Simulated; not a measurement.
A series of calculations on K$_{2}$Se

Part 1: Relaxation

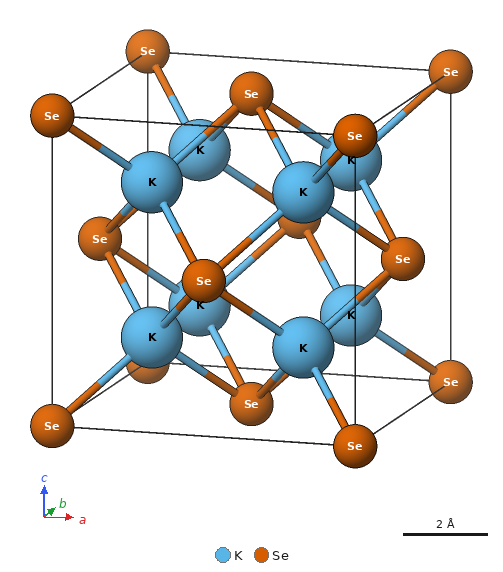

Starting structure of a crystal of K2Se (set up in Fm-3m). A ball-and-stick model of the conventional cell (4 times the calculation's cell), seen slightly off an axis. Lengths and directions refer to the drawn axes.

Case: relaxed at 2 GPa.

All numbers below come from an electronic-structure code, DFT r2SCAN, scalar-relativistic, plane waves, PAW.

Input file:
```yaml
crystal:
  lattice:
    - [0.0, 3.8139775494, 3.8139775494]
    - [3.8139775494, 0.0, 3.8139775494]
    - [3.8139775494, 3.8139775494, 0.0]
  atoms:
    - { symbol: K, position: [0.25, 0.25, 0.25] }
    - { symbol: K, position: [0.75, 0.75, 0.75] }
    - { symbol: Se, position: [0.0, 0.0, 0.0] }
basis:
  ecutwfc: 500
kpoints:
  mp_grid: { grid: [6, 6, 6] }
hamiltonian:
  xc: r2scan
scf:
  occupations: { method: gaussian, width: 0.02 }
output:
  forces: true
  stress: true
  eigenvalues: true
relax:
  adjacent_minimum: "off"
  f_tol: 0.008
  max_steps: 50
  cell: { stress_tol: 0.08, p_target: 2.0 }
```

Predict the outcome.

The atoms keep their places relative to the cell (all moves are under 0.005 Å). The drawn cell changes as follows: a = b = c 7.628 → 7.442 Å (−2.4 %); the volume changes by −7.1 %. Near-neighbour distances that change, for instance: K1–Se3 3.303 → 3.222 Å. The space group stays Fm-3m (No. 225). After 2 accepted moves (3 points after the start) the energy has risen by 58.2 meV per cell of the calculation. With the target pressure of 2 GPa, the enthalpy E + pV changes by −40.8 meV per cell of the calculation. All forces vanish by symmetry, so only the cell relaxes. Pressure: 0.39 GPa at the start and 2.07 GPa at the end. At 1 point the geometry stayed and the basis and grid were re-selected for the new cell (energy shift of 0.4 meV per cell of the calculation at most each time).

After the run, drawn alike:

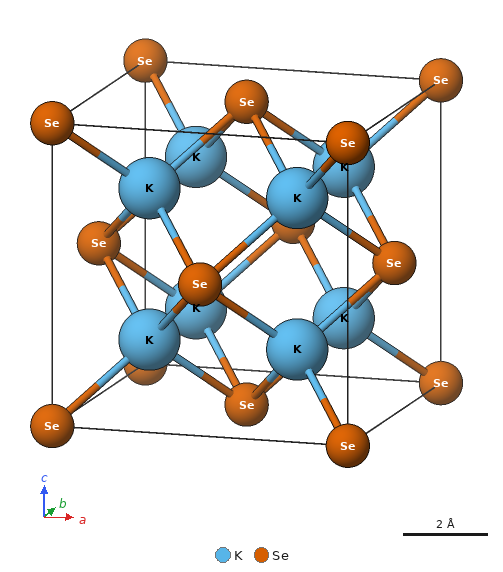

Part 2: Relaxation

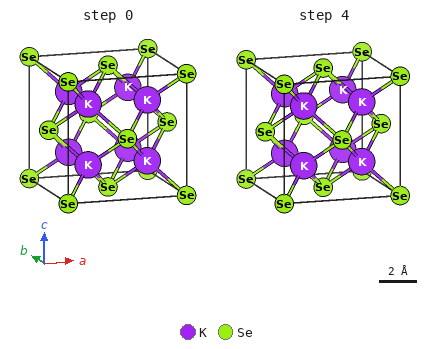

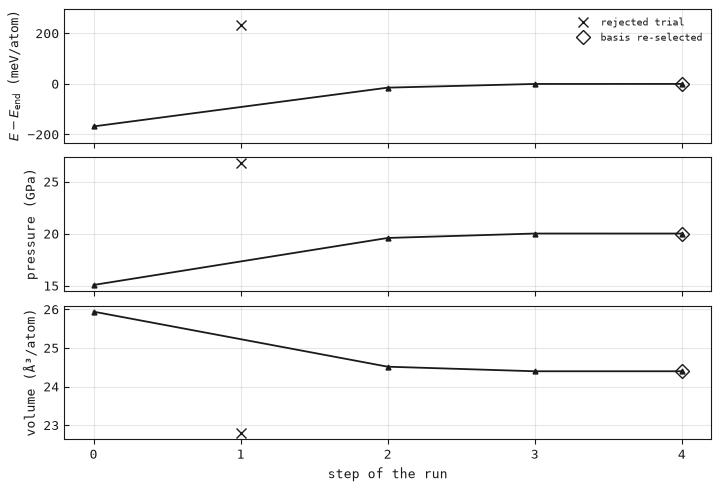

First and last geometry of a relaxation of crystalline K2Se (set up in Fm-3m), with the history of the run. The picture is a ball-and-stick view of the conventional cell (4 times the calculation's cell), seen slightly off an axis. Lengths and directions refer to the drawn axes.

Case: relaxed at 20 GPa.

The calculation used DFT r2SCAN, scalar-relativistic, plane waves, PAW. Settings: plane-wave cutoff 500 eV; k-point mesh 6 × 6 × 6; occupations gaussian; smearing width 0.02 eV; target pressure 20 GPa; no spin polarisation; cell and atoms relaxed; force threshold 0.008 eV/Å; at most 50 steps.

**What do the curves and the structures tell?**

It converged. Over 2 accepted moves (4 points after the start) the energy rises by 168 meV per atom. With the target pressure of 20 GPa, the enthalpy E + pV changes by −24.6 meV per atom. All forces vanish by symmetry, so only the cell relaxes. The pressure goes from 15.08 to 20.03 GPa. The line search rejected the trial step at point 1 of the run, counted from 0. At 1 point the geometry stayed and the basis and grid were re-selected for the new cell (energy shift of 0.1 meV per atom at most each time). No atom moves by more than 0.005 Å relative to the cell. The volume changes by −5.9 %, with a = b = c 6.777 → 6.640 Å (−2.0 %). Near-neighbour distances that change, for instance: K–K 3.389 → 3.320 Å, K–Se 2.935 → 2.875 Å. The space group stays Fm-3m (No. 225).

Part 3: A change

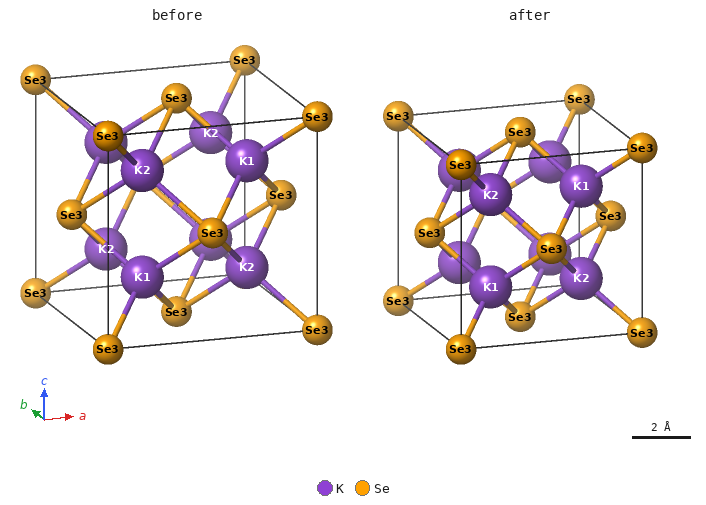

Left: crystalline K₂Se (set up in Fm-3m). Right: the same structure after one change, at the same scale. The picture is a ball-and-stick view of the conventional cell (4 times the calculation's cell), seen slightly off an axis. Lengths and directions refer to the drawn axes.

Theory: DFT r2SCAN, scalar-relativistic, plane waves, PAW. (plane-wave cutoff 500 eV; k-point mesh 6 × 6 × 6; occupations gaussian; smearing width 0.02 eV; no spin polarisation)

The crystal is put under a hydrostatic pressure of 20 GPa. Cell and atoms are relaxed at that pressure.

### How do the computed properties respond?

The energy rises by 566 meV per atom. Pressure: 0.0 GPa before, 20.0 GPa after. The volume changes by −35.3 %, with a = b = c 7.676 → 6.640 Å (−13.5 %). No atom moves by more than 0.005 Å relative to the cell. Among the bonded contacts that change: K–Se 3.324 → 2.875 Å. The space group stays Fm-3m (No. 225).

Part 4: Series

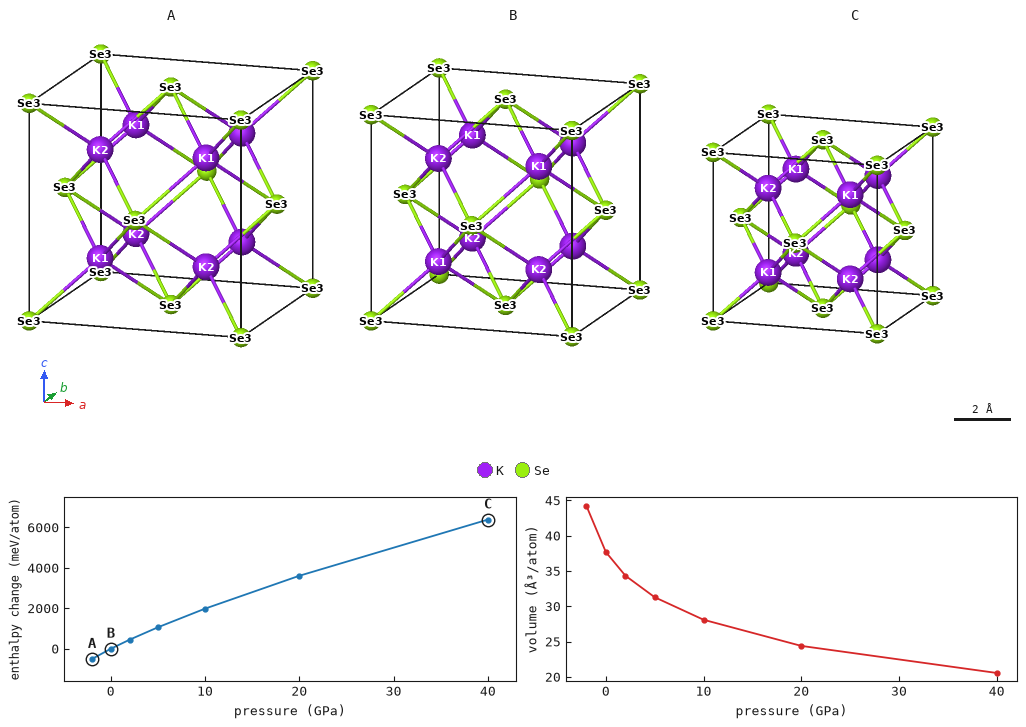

Members of a series of calculations on a crystal of K₂Se (set up in Fm-3m), marked on the first curve. Style: ball-and-stick. Shown: the conventional cell (4 times the calculation's cell), slightly off an axis. Lengths and directions refer to the drawn axes.

Computed with an electronic-structure code, DFT r2SCAN, scalar-relativistic, plane waves, PAW. (plane-wave cutoff 500 eV; k-point mesh 6 × 6 × 6; occupations gaussian; smearing width 0.02 eV; no spin polarisation)

Describe the series.

Answer. The structure is relaxed at several pressures. A (pressure −2.0 GPa): enthalpy change −507 meV/atom, volume 44.26 Å³ per atom. B (pressure 0.0 GPa): enthalpy change 0.0 meV/atom, volume 37.69 Å³ per atom. C (pressure 40.0 GPa): enthalpy change 6391 meV/atom, volume 20.56 Å³ per atom. The rest compares A with C. The drawn cell changes as follows: a = b = c 8.099 → 6.272 Å (−22.5 %); the volume changes by −53.5 %. Some distances before and after: K–Se 3.507 → 2.716 Å.

Part 5: Dynamics

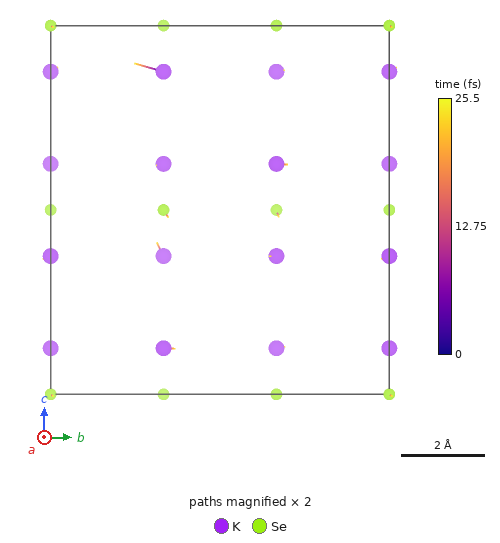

First-principles dynamics of an 18-atom cell of K$_{2}$Se (set up in Fm-3m), 26 fs long. Lines trace each atom's path, coloured by time; spheres stand at the starting positions. The excursions are magnified 2 times. Seen along the a axis in the reduced simulation cell.

Method: DFT PBE, scalar-relativistic, plane waves, PAW. Settings: plane-wave cutoff 420 eV; k-point mesh 2 × 2 × 1; Fermi-Dirac smearing 0.0689 eV; volume 1.02 times that of the reference cell; constant energy (NVE); velocities drawn for 800 K; time step 1.5 fs.

> What do the traces tell about the motion?

Root-mean-square distances from the starting positions over the second half, with the common drift of all atoms taken out: K 0.14 Å, Se 0.08 Å. The run lasts only 26 fs, too short to tell vibration from diffusion. Over the second half the temperature averages 673 K (spread ±46 K). The potential energy still changes at the end, so equilibrium isn't shown. The potential energy in the second half lies on average 15.5 meV per atom above the first frame. The mean pressure there is 0.5 GPa.

Timing: 8 of the runs behind this (inputs of 3 to 18 atoms) needed 10 to 74 s of wall time each (median 14 s), on 1 to 4 threads of AMD EPYC 7R43 (Zen 3) or Intel Xeon Platinum 8488C (Sapphire Rapids), where recorded. For example: r2SCAN cell relaxation (3 atoms), 10 s on one thread; PBE dynamics run (18 atoms), 74 s on 4 threads. Launch command of the longest: `dft run input.yaml --threads 4 --pin off --max-ram 5120MiB --backend cpu --events-out ev --progress --plain --runs-dir out`. The times give a sense of scale, and aren't a controlled comparison. Some hosts were shared with other jobs. The program was a development build.
